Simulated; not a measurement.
# Calculations on LiMo₁₃S₂₆

**1. Relaxation**

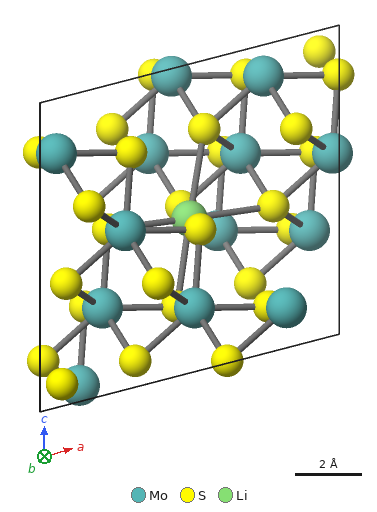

This is the input geometry for a relaxation of a defect cell of composition LiMo13S26. A ball-and-stick model of the cell of the calculation (origin shifted), seen along the b axis.

Case: Li interstitial, charge +0, atoms relaxed at the host's cell.

Computed with DFT PBE, scalar-relativistic, plane waves, PAW.

Set-up: plane-wave cutoff 420 eV; k-point mesh 2 × 2 × 2; occupations gaussian; smearing width 0.01 eV; mesh shifted by (0.5, 0.5, 0.5); collinear spin; atoms relaxed in a fixed cell; force threshold 0.025 eV/Å; at most 45 steps.

```
Mo S Li
1.0
     1.59259    6.43637    7.43832
    -6.37035   -1.83896    7.43832
     4.77776   -4.59741    7.43832
Mo S Li
13 26 1
Direct
  0.07670 0.69209 0.23055
  0.99978 0.99978 0.99978
  0.15362 0.38439 0.46132
  0.30747 0.76901 0.92285
  0.38439 0.46132 0.15362
  0.53824 0.84593 0.61516
  0.76901 0.92285 0.30747
  0.23055 0.07670 0.69209
  0.46132 0.15362 0.38439
  0.61516 0.53824 0.84593
  0.69209 0.23055 0.07670
  0.84593 0.61516 0.53824
  0.92285 0.30747 0.76901
  0.48006 0.09544 0.63390
  0.40313 0.40313 0.40313
  0.55698 0.78775 0.86467
  0.71083 0.17236 0.32621
  0.78775 0.86467 0.55698
  0.94159 0.24929 0.01852
  0.17236 0.32621 0.71083
  0.63390 0.48006 0.09544
  0.86467 0.55698 0.78775
  0.01852 0.94159 0.24929
  0.09544 0.63390 0.48006
  0.24929 0.01852 0.94159
  0.32621 0.71083 0.17236
  0.34001 0.95540 0.49386
  0.26309 0.26309 0.26309
  0.41694 0.64771 0.72463
  0.57078 0.03232 0.18617
  0.64771 0.72463 0.41694
  0.80155 0.10924 0.87847
  0.03232 0.18617 0.57078
  0.49386 0.34001 0.95540
  0.72463 0.41694 0.64771
  0.87847 0.80155 0.10924
  0.95540 0.49386 0.34001
  0.10924 0.87847 0.80155
  0.18617 0.57078 0.03232
  0.82933 0.83894 0.83173
```

### Where does the relaxation end?

The atom that moves furthest is Li40 (0.17 Å along [3 1 2]). By element the largest moves are Li 0.17 Å, S 0.03 Å, Mo 0.01 Å. The cell doesn't change. Among the contacts that change: S36–Li40 2.850 → 2.700 Å, S16–Li40 2.820 → 2.928 Å, S32–Li40 2.793 → 2.686 Å, S22–Li40 2.876 → 2.942 Å. Bond angles that change, for instance: S36–Li40–S38 68.0° → 72.3°, S32–Li40–S36 68.7° → 72.5°, Mo2–S32–Li40 90.7° → 87.9°. Over 3 geometry steps the energy falls by 33.8 meV per cell of the calculation. The largest force component goes from 0.27 to 0.013 eV/Å.

History of the run:

```
step  E − E(0), meV/atom  largest force component, eV/Å
   0                0.00                         0.2707
   1               -0.63                         0.1150
   2               -0.81                         0.0321
   3               -0.84                         0.0128
```

The end point in the same view:

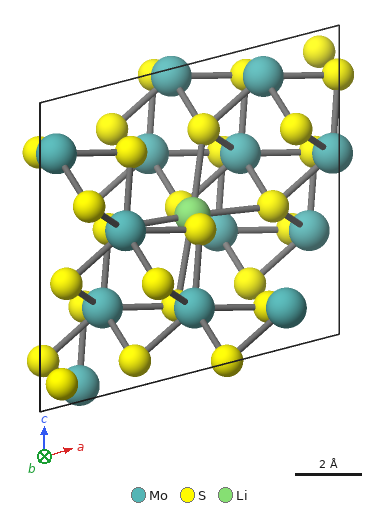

**2. Relaxation**

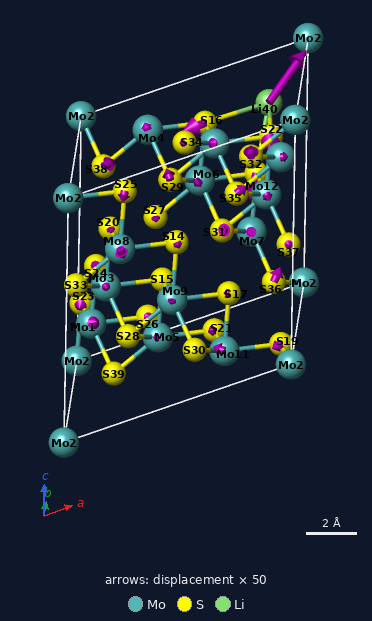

This is a relaxation of a defect cell of composition LiMo₁₃S₂₆ (cell charge +1). The starting structure is drawn; purple arrows show the displacements, magnified 50 times.

A ball-and-stick model of the cell of the calculation, seen from a free direction.

Case: Li interstitial, charge +1, atoms relaxed at the host's cell.

The calculation used DFT PBE, scalar-relativistic, plane waves, PAW. Settings: plane-wave cutoff 420 eV; k-point mesh 2 × 2 × 2; occupations gaussian; smearing width 0.01 eV; mesh shifted by (0.5, 0.5, 0.5); no spin polarisation; atoms relaxed in a fixed cell; force threshold 0.025 eV/Å; at most 45 steps.

### Atoms of which element are displaced furthest, and by how much?

Lithium: up to 0.057 Å, against 0.023 Å for sulfur.

### What did the optimiser do to the structure, and how much energy did it gain?

The largest move is that of the Li atom, 0.057 Å along [2 1 2]. By element the largest moves are Li 0.057 Å, S 0.023 Å, Mo 0.011 Å. The cell stays as it was. Some distances before and after: Li–S 2.928 → 2.997 Å, Li–S 2.700 → 2.669 Å, Mo–S 2.441 → 2.422 Å, Mo–S 2.424 → 2.418 Å. Over 3 accepted moves (4 points after the start) the energy falls by 18.7 meV per cell of the calculation. The largest force component goes from 0.23 to 0.0056 eV/Å. The line search rejected the trial step at point 1 of the run, counted from 0.

Limits of the set-up: the cell is charged, on a uniform background, and energies carry no finite-size correction.

**3. Defect**

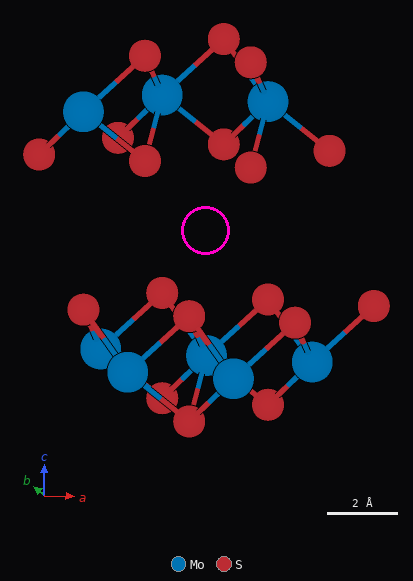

Perfect MoS₂. The picture is a ball-and-stick view of the atoms within 6.0 Å of one point, in a slice 5.0 Å thick across the line of sight, seen slightly off an axis.

Level of theory: DFT PBE, scalar-relativistic, plane waves, PAW. Settings: plane-wave cutoff 420 eV; k-point mesh 2 × 2 × 2; occupations gaussian; smearing width 0.01 eV; mesh shifted by (0.5, 0.5, 0.5); collinear spin. The cell is small and the k-mesh coarse, so the numbers are rough. The axes drawn are those of the host's conventional cell.

An extra lithium atom is put between the host's atoms (an interstitial) at the ringed place, in charge state 0. The supercell has 39 sites, and the atoms are relaxed at the host's cell.

Q: How do the neighbours respond?

A: The Li atom starts with 6 S at 2.79 to 2.88 Å around its place and ends with 6 S at 2.69 to 2.94 Å. Of the host's atoms, a sulfur atom moves furthest from its site, by 0.03 Å. The Li atom itself moves about 0.17 Å from where it was put, the exact value depending on how a shift of the host is counted. Relaxing the atoms from the host's sites lowers the energy by 0.03 eV. At a tolerance of 0.02 Å the relaxed supercell has space group P1.

The relaxed defect, seen from the same direction:

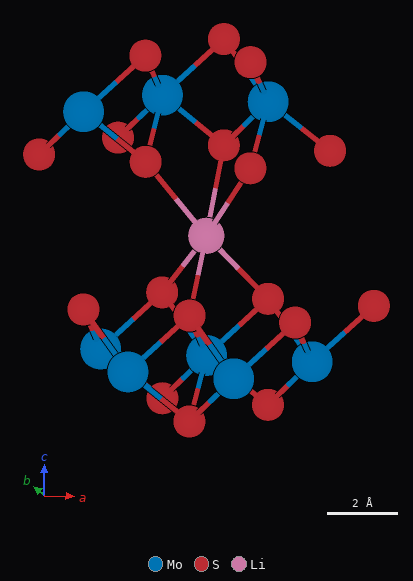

Wall times, where recorded: PBE single point (39 atoms), 65 s on 4 threads of AMD EPYC (Zen 3); PBE relaxation (2 runs, 40 atoms), 77 s to 2.9 min each on 4 threads of Intel Xeon 6975P-C (Granite Rapids). Launch command: `dft run input.yaml --threads 4 --pin off --max-ram 10240MiB --backend cpu --events-out ev --progress --plain --runs-dir out`. The times give a sense of scale, and aren't a controlled comparison. The machines were shared with other jobs. The program was a development build.
